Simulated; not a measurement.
# Field-gradient calculation of InGe₅₃ (charge −1) (part 2 of 2)

Continued. System: InGe₅₃ (defect cell, 54 atoms in the cell, total charge −1). Method: DFT, PBE, plane waves, PAW, no spin polarisation; cutoff 420 eV, 2×2×2 k-mesh, fixed occupations. The structure derives from an entry of the Crystallography Open Database. Some settings of this run were made unusual or wrong on purpose.

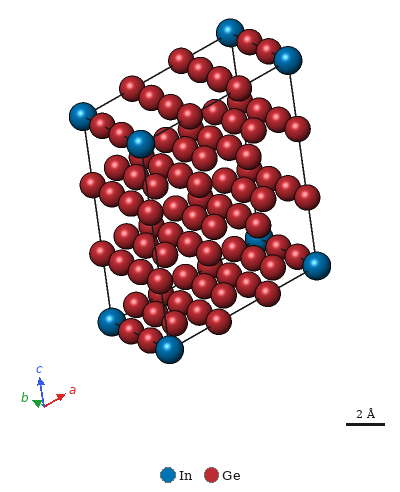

*The structure as given in the input (spheres-only view of the cell of the calculation, seen slightly off an axis).*

**Output, continued**
```
            electrostatic potential = -4321.622994 V   contact ρ = 210253.325753 e/Å³
  atom  28  Ge V_zz =    -8.957740   η = 0.0000   by run symmetry: allowed   C_q = +42.4530 MHz
            electrostatic potential = -4322.022302 V   contact ρ = 210253.431489 e/Å³
  atom  29  Ge V_zz =    -0.960197   η = 0.9990   by run symmetry: allowed   C_q = +4.5506 MHz
            electrostatic potential = -4321.713709 V   contact ρ = 210253.091136 e/Å³
  atom  30  Ge V_zz =    -8.957740   η = 0.0000   by run symmetry: allowed   C_q = +42.4530 MHz
            electrostatic potential = -4322.022302 V   contact ρ = 210253.431489 e/Å³
  atom  31  Ge V_zz =    -0.960197   η = 0.9990   by run symmetry: allowed   C_q = +4.5506 MHz
            electrostatic potential = -4321.713709 V   contact ρ = 210253.091136 e/Å³
  atom  32  Ge V_zz =    -0.960197   η = 0.9990   by run symmetry: allowed   C_q = +4.5506 MHz
            electrostatic potential = -4321.713709 V   contact ρ = 210253.091136 e/Å³
  atom  33  Ge V_zz =    +0.409740   η = 0.8673   by run symmetry: allowed   C_q = -1.9419 MHz
            electrostatic potential = -4321.637487 V   contact ρ = 210253.359487 e/Å³
  atom  34  Ge V_zz =    -8.957740   η = 0.0000   by run symmetry: allowed   C_q = +42.4530 MHz
            electrostatic potential = -4322.022302 V   contact ρ = 210253.431489 e/Å³
  atom  35  Ge V_zz =    +0.409740   η = 0.8673   by run symmetry: allowed   C_q = -1.9419 MHz
            electrostatic potential = -4321.637487 V   contact ρ = 210253.359487 e/Å³
  atom  36  Ge V_zz =    +0.409740   η = 0.8673   by run symmetry: allowed   C_q = -1.9419 MHz
            electrostatic potential = -4321.637487 V   contact ρ = 210253.359487 e/Å³
  atom  37  Ge V_zz =    -0.960197   η = 0.9990   by run symmetry: allowed   C_q = +4.5506 MHz
            electrostatic potential = -4321.713709 V   contact ρ = 210253.091136 e/Å³
  atom  38  Ge V_zz =    -0.960197   η = 0.9990   by run symmetry: allowed   C_q = +4.5506 MHz
            electrostatic potential = -4321.713709 V   contact ρ = 210253.091136 e/Å³
  atom  39  Ge V_zz =    +0.409740   η = 0.8673   by run symmetry: allowed   C_q = -1.9419 MHz
            electrostatic potential = -4321.637487 V   contact ρ = 210253.359487 e/Å³
  atom  40  Ge V_zz =    -0.960197   η = 0.9990   by run symmetry: allowed   C_q = +4.5506 MHz
            electrostatic potential = -4321.713709 V   contact ρ = 210253.091136 e/Å³
  atom  41  Ge V_zz =    -0.097273   η = 0.0000   by run symmetry: allowed   C_q = +0.4610 MHz
            electrostatic potential = -4321.603630 V   contact ρ = 210253.591733 e/Å³
  atom  42  Ge V_zz =    -0.097273   η = 0.0000   by run symmetry: allowed   C_q = +0.4610 MHz
            electrostatic potential = -4321.603630 V   contact ρ = 210253.591733 e/Å³
  atom  43  Ge V_zz =    +0.409740   η = 0.8673   by run symmetry: allowed   C_q = -1.9419 MHz
            electrostatic potential = -4321.637487 V   contact ρ = 210253.359487 e/Å³
  atom  44  Ge V_zz =    -0.097273   η = 0.0000   by run symmetry: allowed   C_q = +0.4610 MHz
            electrostatic potential = -4321.603630 V   contact ρ = 210253.591733 e/Å³
  atom  45  Ge V_zz =    +0.409740   η = 0.8673   by run symmetry: allowed   C_q = -1.9419 MHz
            electrostatic potential = -4321.637487 V   contact ρ = 210253.359487 e/Å³
  atom  46  Ge V_zz =    -8.957740   η = 0.0000   by run symmetry: allowed   C_q = +42.4530 MHz
            electrostatic potential = -4322.022302 V   contact ρ = 210253.431489 e/Å³
  atom  47  Ge V_zz =    +0.409740   η = 0.8673   by run symmetry: allowed   C_q = -1.9419 MHz
            electrostatic potential = -4321.637487 V   contact ρ = 210253.359487 e/Å³
  atom  48  Ge V_zz =    +0.409740   η = 0.8673   by run symmetry: allowed   C_q = -1.9419 MHz
            electrostatic potential = -4321.637487 V   contact ρ = 210253.359487 e/Å³
  atom  49  Ge V_zz =    +0.409740   η = 0.8673   by run symmetry: allowed   C_q = -1.9419 MHz
            electrostatic potential = -4321.637487 V   contact ρ = 210253.359487 e/Å³
  atom  50  Ge V_zz =    -0.097273   η = 0.0000   by run symmetry: allowed   C_q = +0.4610 MHz
            electrostatic potential = -4321.603630 V   contact ρ = 210253.591733 e/Å³
  atom  51  Ge V_zz =    +0.409740   η = 0.8673   by run symmetry: allowed   C_q = -1.9419 MHz
            electrostatic potential = -4321.637487 V   contact ρ = 210253.359487 e/Å³
  atom  52  Ge V_zz =    +0.409740   η = 0.8673   by run symmetry: allowed   C_q = -1.9419 MHz
            electrostatic potential = -4321.637487 V   contact ρ = 210253.359487 e/Å³
  atom  53  Ge V_zz =    +0.409740   η = 0.8673   by run symmetry: allowed   C_q = -1.9419 MHz
            electrostatic potential = -4321.637487 V   contact ρ = 210253.359487 e/Å³
  atom  54  Ge V_zz =    -0.000000   η = 0.0000   by run symmetry: forbidden   C_q = +0.0000 MHz
            electrostatic potential = -4321.600970 V   contact ρ = 210253.723494 e/Å³
--- Band table (eV) ---
  k-point 0: bands = ["-16.2629", "-16.2629", "-16.2629", "-16.2584", "-16.2584", "-16.2584", "-16.2548", "-16.2509", "-16.2509", "-16.2423", ... 244 levels left out ..., "-15.6797", "-15.6797", "-15.6797", "-15.6568", "-15.6568", "-15.6566", "-15.6566", "-15.6566", "-15.6533", "-15.6533", "-15.6533", "-5.8532", "-5.8532", "-5.8532", "-5.6835", "-5.6835", "-4.1257", "-2.9064", "-2.8884", "-2.8884", "-2.8884", "-2.8449", "-2.8449", "-2.8449", "-2.7293", "-2.3607", "-2.3607", "-2.3366", "-2.3366",
      "-2.3366", "-2.1353", "-1.1915", "-1.1915", "-1.1915", "-1.1619", "-1.1619", "-1.1491", "-1.1491", "-1.1491", "-1.0626", "-1.0626", "-1.0626", "-0.6261", "0.7621", "0.7621", "0.7621", "0.7860", "0.7860", "0.8140", "0.8140", "0.8140", "0.8967", "0.8967", "0.8967", "1.3337", "2.4378", "2.4378", "2.4378", "2.4385", "2.4414", "2.4414", "2.5338", "2.5560", "2.5560", "2.5560", "2.6351", "2.6351", "2.6351", "3.6368",
      "4.1398", "4.1398", "4.1398", "4.1549", "4.1549", "4.1549", "4.1700", "4.2115", "4.2115", "4.3244", "4.3244", "4.3244", "6.0137", "6.0137", "6.0137", "6.0264", "6.0264", "6.0264", "6.0340", "6.0340", "6.0340", "6.0761", "6.0761", "6.0761", "6.3086", "6.3086", "6.3086", "6.3178", "6.3308", "6.3308", "6.3390", "6.3390", "6.3390", "6.5398", "6.5398", "6.5398", "7.4456", "7.4456", "7.4460", "7.4460",
      "7.4460", "7.4479", "7.4479", "7.4479", "7.4895", "7.4895", "7.4895", "7.5000", "7.5000", "7.8546", "7.8546", "7.8546", "8.6939", "8.7731", "8.7731", "8.7731", "9.0046", "9.0110", "9.0110", "9.0110", "9.0877", "9.0877", "9.0877", "9.2175", "9.2928", "9.2928", "9.3291", "9.3291", "9.3291", "9.5549", "10.0573", "10.0573", "10.0573", "10.0582", "10.0582", "10.0582", "10.0934", "10.0934", "10.1486", "10.1486",
      "10.1486", "10.3404", "10.6295", "10.6295", "10.6307", "10.6307", "10.6307", "11.1240", "11.2178", "11.2178", "11.2178", "12.3749", "12.3749", "12.3749", "12.3749", "12.3749", "12.3815", "12.3815", "12.3815", "12.4187", "12.4187", "12.4187", "12.4967", "12.4967", "12.6473", "12.6473", "12.6473", "14.3678", "14.3678", "14.3678", "14.3815", "14.3815", "14.3815", "14.3936", "14.3936", "14.4753", "14.4753", "14.4753", "14.5174", "15.0015",
      "15.0015", "15.0015", "15.0087", "15.0087", "15.0119", "15.0125", "15.0125", "15.0125", "15.0463", "15.0463", "15.0463"]
  k-point 1: bands = ["-16.2627", "-16.2622", "-16.2622", "-16.2558", "-16.2558", "-16.2546", "-16.2515", "-16.2500", "-16.2500", "-16.2482", ... 244 levels left out ..., "-15.6799", "-15.6799", "-15.6797", "-15.6570", "-15.6570", "-15.6566", "-15.6566", "-15.6566", "-15.6533", "-15.6531", "-15.6531", "-5.8533", "-5.8532", "-5.8532", "-5.6835", "-5.6835", "-3.8271", "-3.7490", "-2.9723", "-2.9591", "-2.9591", "-2.8945", "-2.8945", "-2.7760", "-2.2161", "-2.2161", "-2.1913", "-2.1796", "-2.1796",
      "-2.1002", "-1.9661", "-1.3002", "-1.2949", "-1.2949", "-1.2696", "-1.2696", "-1.1716", "-1.1716", "-1.1564", "-1.1440", "-1.0840", "-1.0840", "-0.6576", "0.7441", "0.7441", "0.7829", "0.8109", "0.8109", "0.8503", "0.9482", "0.9482", "0.9576", "0.9764", "0.9764", "1.0533", "1.3445", "1.7708", "1.7708", "1.8061", "1.8196", "1.8196", "2.2654", "3.1853", "3.2050", "3.2050", "3.2927", "3.2927", "3.7934", "4.4584",
      "4.4639", "4.4639", "4.4985", "4.5934", "4.5934", "4.8760", "4.8899", "4.8899", "4.9310", "4.9310", "4.9580", "5.3080", "5.3080", "5.3267", "5.3320", "5.3320", "5.3531", "5.5215", "5.6822", "5.7363", "5.7363", "5.7537", "5.7833", "5.7833", "5.8450", "5.8452", "5.8452", "5.8885", "5.9324", "5.9951", "5.9951", "6.3229", "6.3229", "6.3796", "6.3989", "6.3989", "6.7260", "6.7298", "6.7457", "6.7457",
      "6.7953", "6.8050", "6.8050", "7.1436", "7.1562", "7.1562", "7.1675", "7.2118", "7.2118", "7.4581", "7.4581", "8.0985", "8.0985", "8.3638", "8.3638", "8.8528", "9.5664", "9.6396", "9.6418", "9.6418", "9.6441", "9.7431", "9.7431", "9.8337", "10.3466", "10.3466", "10.3484", "10.3774", "10.3774", "10.3809", "10.3930", "10.3930", "10.4485", "10.5477", "10.5477", "10.9436", "11.2802", "11.2802", "11.3249", "11.3274",
      "11.3274", "11.4007", "11.6429", "11.6429", "11.6523", "11.6597", "11.6597", "11.6738", "11.7117", "11.7326", "11.7326", "11.8138", "11.8138", "11.8673", "11.8673", "11.9710", "11.9710", "12.2288", "12.2305", "12.2305", "12.2343", "12.3158", "12.3158", "12.4270", "12.4373", "12.4373", "12.6774", "12.6774", "12.6802", "12.6970", "12.6970", "12.7201", "12.8783", "13.0584", "13.0747", "13.0780", "13.0780", "13.1996", "13.1996", "13.3967",
      "13.5611", "13.5611", "13.5960", "13.5960", "13.6942", "13.7628", "13.8974", "13.9081", "13.9420", "13.9420", "14.1115"]
  k-point 2: bands = ["-16.2622", "-16.2622", "-16.2622", "-16.2537", "-16.2530", "-16.2527", "-16.2527", "-16.2506", "-16.2491", "-16.2484", ... 244 levels left out ..., "-15.6798", "-15.6798", "-15.6798", "-15.6571", "-15.6569", "-15.6567", "-15.6567", "-15.6567", "-15.6531", "-15.6531", "-15.6531", "-5.8533", "-5.8531", "-5.8531", "-5.6835", "-5.6835", "-3.6921", "-3.6687", "-3.2643", "-3.2537", "-3.2537", "-3.1441", "-2.0588", "-2.0502", "-2.0468", "-2.0468", "-1.9893", "-1.9875", "-1.9875",
      "-1.9693", "-1.8998", "-1.8887", "-1.8887", "-1.8826", "-1.7984", "-1.7984", "-1.7872", "-1.3745", "-0.2426", "-0.2388", "-0.1910", "-0.1829", "-0.1829", "-0.1648", "-0.1239", "-0.1235", "-0.1235", "0.2382", "1.2106", "1.2118", "1.2118", "1.2241", "1.2819", "1.2819", "1.3063", "1.4490", "1.8486", "1.8634", "1.8634", "1.8719", "1.8951", "1.9665", "1.9665", "2.6389", "3.9322", "3.9584", "3.9584", "4.2365", "4.8750",
      "4.8750", "4.8783", "4.8839", "4.8839", "4.8848", "4.8911", "4.9059", "4.9333", "4.9421", "4.9441", "4.9441", "4.9684", "5.0653", "5.0653", "5.0746", "5.4516", "5.4581", "5.5111", "5.5111", "5.5163", "5.5346", "5.5346", "5.5359", "5.6360", "5.6360", "5.6520", "5.8624", "6.0814", "6.0814", "6.0888", "6.1161", "6.1544", "6.1784", "6.1784", "6.2010", "6.2351", "6.2960", "6.2960", "6.6380", "6.6380",
      "6.6429", "6.6475", "6.6847", "6.6849", "6.6963", "6.8687", "6.8687", "7.3578", "7.3578", "7.4558", "7.4558", "7.9414", "7.9503", "8.1803", "8.1803", "9.3901", "9.3986", "10.1766", "10.1864", "10.2300", "10.2300", "10.2392", "10.2445", "10.2628", "10.2628", "10.3689", "10.3797", "10.5739", "10.5739", "10.7693", "10.7893", "11.3131", "11.3131", "11.3151", "11.3204", "11.3204", "11.3257", "11.3278", "11.3282", "11.4002",
      "11.4111", "11.4259", "11.4554", "11.4554", "11.4564", "11.4988", "11.4988", "11.5420", "11.5803", "11.7940", "11.8029", "11.8029", "11.8042", "11.8403", "11.9293", "11.9293", "12.1633", "12.1861", "12.1962", "12.2490", "12.2490", "12.3804", "12.3825", "12.3837", "12.3837", "12.4200", "12.4200", "12.4436", "12.4501", "12.5563", "12.5563", "12.6106", "12.9033", "12.9459", "12.9600", "12.9600", "13.0054", "13.0054", "13.0553", "13.0725",
      "13.0725", "13.1252", "13.1634", "13.1634", "13.3121", "13.5809", "13.5813", "13.6005", "13.6005", "13.6114", "13.7075"]
--- Löwdin populations: 54 sites ---
  site symbol       q [e]
     0     In     12.9450
     1     Ge     13.9910
     2     Ge     13.9910
     3     Ge     13.9910
     4     Ge     13.9923
     5     Ge     13.9910
     6     Ge     13.9910
     7     Ge     13.9910
     8     Ge     13.9944
     9     Ge     13.9910
    10     Ge     13.9923
    11     Ge     13.9910
    12     Ge     13.9923
    13     Ge     13.9923
    14     Ge     13.9941
    15     Ge     13.9910
    16     Ge     13.9941
    17     Ge     13.9941
    18     Ge     13.9910
    19     Ge     13.9910
    20     Ge     13.9944
    21     Ge     13.9910
    22     Ge     13.9941
    23     Ge     13.9941
    24     Ge     13.9944
    25     Ge     13.9941
    26     Ge     13.9944
    27     Ge     14.0799
    28     Ge     13.9972
    29     Ge     14.0799
    30     Ge     13.9972
    31     Ge     13.9972
    32     Ge     13.9938
    33     Ge     14.0799
    34     Ge     13.9938
    35     Ge     13.9938
    36     Ge     13.9972
    37     Ge     13.9972
    38     Ge     13.9938
    39     Ge     13.9972
    40     Ge     13.9950
    41     Ge     13.9950
    42     Ge     13.9938
    43     Ge     13.9950
    44     Ge     13.9938
    45     Ge     14.0799
    46     Ge     13.9938
    47     Ge     13.9938
    48     Ge     13.9938
    49     Ge     13.9950
    50     Ge     13.9938
    51     Ge     13.9938
    52     Ge     13.9938
    53     Ge     13.9942
  spilling = 0.001388 (of n_electrons = 756.000000)
```

**File populations.tsv**
```
# site	symbol	l	j	q
# orbitals = lowdin
# n_electrons = 756.000000
# spilling = 0.001388
0	In	0_5S	-	0.954701
0	In	1_5P	-	2.032668
0	In	2_4D	-	9.957622
1	Ge	0_4S	-	1.319270
1	Ge	1_4P	-	2.675416
1	Ge	2_3D	-	9.996308
2	Ge	0_4S	-	1.319270
2	Ge	1_4P	-	2.675416
2	Ge	2_3D	-	9.996308
3	Ge	0_4S	-	1.319270
3	Ge	1_4P	-	2.675416
3	Ge	2_3D	-	9.996308
4	Ge	0_4S	-	1.321308
4	Ge	1_4P	-	2.674738
4	Ge	2_3D	-	9.996286
5	Ge	0_4S	-	1.319270
5	Ge	1_4P	-	2.675416
5	Ge	2_3D	-	9.996308
6	Ge	0_4S	-	1.319270
6	Ge	1_4P	-	2.675416
6	Ge	2_3D	-	9.996308
7	Ge	0_4S	-	1.319270
7	Ge	1_4P	-	2.675416
7	Ge	2_3D	-	9.996308
8	Ge	0_4S	-	1.321034
8	Ge	1_4P	-	2.677060
8	Ge	2_3D	-	9.996290
9	Ge	0_4S	-	1.319270
9	Ge	1_4P	-	2.675416
9	Ge	2_3D	-	9.996308
10	Ge	0_4S	-	1.321308
10	Ge	1_4P	-	2.674738
10	Ge	2_3D	-	9.996286
11	Ge	0_4S	-	1.319270
11	Ge	1_4P	-	2.675416
11	Ge	2_3D	-	9.996308
12	Ge	0_4S	-	1.321308
12	Ge	1_4P	-	2.674738
12	Ge	2_3D	-	9.996286
13	Ge	0_4S	-	1.321308
13	Ge	1_4P	-	2.674738
13	Ge	2_3D	-	9.996286
14	Ge	0_4S	-	1.322741
14	Ge	1_4P	-	2.675042
14	Ge	2_3D	-	9.996270
15	Ge	0_4S	-	1.319270
15	Ge	1_4P	-	2.675416
15	Ge	2_3D	-	9.996308
16	Ge	0_4S	-	1.322741
16	Ge	1_4P	-	2.675042
16	Ge	2_3D	-	9.996270
17	Ge	0_4S	-	1.322741
17	Ge	1_4P	-	2.675042
17	Ge	2_3D	-	9.996270
18	Ge	0_4S	-	1.319270
18	Ge	1_4P	-	2.675416
18	Ge	2_3D	-	9.996308
19	Ge	0_4S	-	1.319270
19	Ge	1_4P	-	2.675416
19	Ge	2_3D	-	9.996308
20	Ge	0_4S	-	1.321034
20	Ge	1_4P	-	2.677060
20	Ge	2_3D	-	9.996290
21	Ge	0_4S	-	1.319270
21	Ge	1_4P	-	2.675416
21	Ge	2_3D	-	9.996308
22	Ge	0_4S	-	1.322741
22	Ge	1_4P	-	2.675042
22	Ge	2_3D	-	9.996270
23	Ge	0_4S	-	1.322741
23	Ge	1_4P	-	2.675042
23	Ge	2_3D	-	9.996270
24	Ge	0_4S	-	1.321034
24	Ge	1_4P	-	2.677060
24	Ge	2_3D	-	9.996290
25	Ge	0_4S	-	1.322741
25	Ge	1_4P	-	2.675042
25	Ge	2_3D	-	9.996270
26	Ge	0_4S	-	1.321034
26	Ge	1_4P	-	2.677060
26	Ge	2_3D	-	9.996290
27	Ge	0_4S	-	1.295995
27	Ge	1_4P	-	2.787981
27	Ge	2_3D	-	9.995881
28	Ge	0_4S	-	1.320520
28	Ge	1_4P	-	2.680377
28	Ge	2_3D	-	9.996293
29	Ge	0_4S	-	1.295995
29	Ge	1_4P	-	2.787981
29	Ge	2_3D	-	9.995881
30	Ge	0_4S	-	1.320520
30	Ge	1_4P	-	2.680377
30	Ge	2_3D	-	9.996293
31	Ge	0_4S	-	1.320520
31	Ge	1_4P	-	2.680377
31	Ge	2_3D	-	9.996293
32	Ge	0_4S	-	1.321502
32	Ge	1_4P	-	2.676031
32	Ge	2_3D	-	9.996285
33	Ge	0_4S	-	1.295995
33	Ge	1_4P	-	2.787981
33	Ge	2_3D	-	9.995881
34	Ge	0_4S	-	1.321502
34	Ge	1_4P	-	2.676031
34	Ge	2_3D	-	9.996285
35	Ge	0_4S	-	1.321502
35	Ge	1_4P	-	2.676031
35	Ge	2_3D	-	9.996285
36	Ge	0_4S	-	1.320520
36	Ge	1_4P	-	2.680377
36	Ge	2_3D	-	9.996293
37	Ge	0_4S	-	1.320520
37	Ge	1_4P	-	2.680377
37	Ge	2_3D	-	9.996293
38	Ge	0_4S	-	1.321502
38	Ge	1_4P	-	2.676031
38	Ge	2_3D	-	9.996285
39	Ge	0_4S	-	1.320520
39	Ge	1_4P	-	2.680377
39	Ge	2_3D	-	9.996293
40	Ge	0_4S	-	1.322501
40	Ge	1_4P	-	2.676251
40	Ge	2_3D	-	9.996283
41	Ge	0_4S	-	1.322501
41	Ge	1_4P	-	2.676251
41	Ge	2_3D	-	9.996283
42	Ge	0_4S	-	1.321502
42	Ge	1_4P	-	2.676031
42	Ge	2_3D	-	9.996285
43	Ge	0_4S	-	1.322501
43	Ge	1_4P	-	2.676251
43	Ge	2_3D	-	9.996283
44	Ge	0_4S	-	1.321502
44	Ge	1_4P	-	2.676031
44	Ge	2_3D	-	9.996285
45	Ge	0_4S	-	1.295995
45	Ge	1_4P	-	2.787981
45	Ge	2_3D	-	9.995881
46	Ge	0_4S	-	1.321502
46	Ge	1_4P	-	2.676031
46	Ge	2_3D	-	9.996285
47	Ge	0_4S	-	1.321502
47	Ge	1_4P	-	2.676031
47	Ge	2_3D	-	9.996285
48	Ge	0_4S	-	1.321502
48	Ge	1_4P	-	2.676031
48	Ge	2_3D	-	9.996285
49	Ge	0_4S	-	1.322501
49	Ge	1_4P	-	2.676251
49	Ge	2_3D	-	9.996283
50	Ge	0_4S	-	1.321502
50	Ge	1_4P	-	2.676031
50	Ge	2_3D	-	9.996285
51	Ge	0_4S	-	1.321502
51	Ge	1_4P	-	2.676031
51	Ge	2_3D	-	9.996285
52	Ge	0_4S	-	1.321502
52	Ge	1_4P	-	2.676031
52	Ge	2_3D	-	9.996285
53	Ge	0_4S	-	1.323805
53	Ge	1_4P	-	2.674154
53	Ge	2_3D	-	9.996282
```

Time and hardware: of two timed runs behind this (inputs of 54 atoms), the shorter needed 72 s of wall time and the longer 92 s, on 4 threads of Arm Neoverse V2. Launch command: `dft run input.yaml --threads 4 --pin off --max-ram 8192MiB --backend cpu --events-out ev --progress --plain --runs-dir out`. The hosts were shared, and the program was a development build.
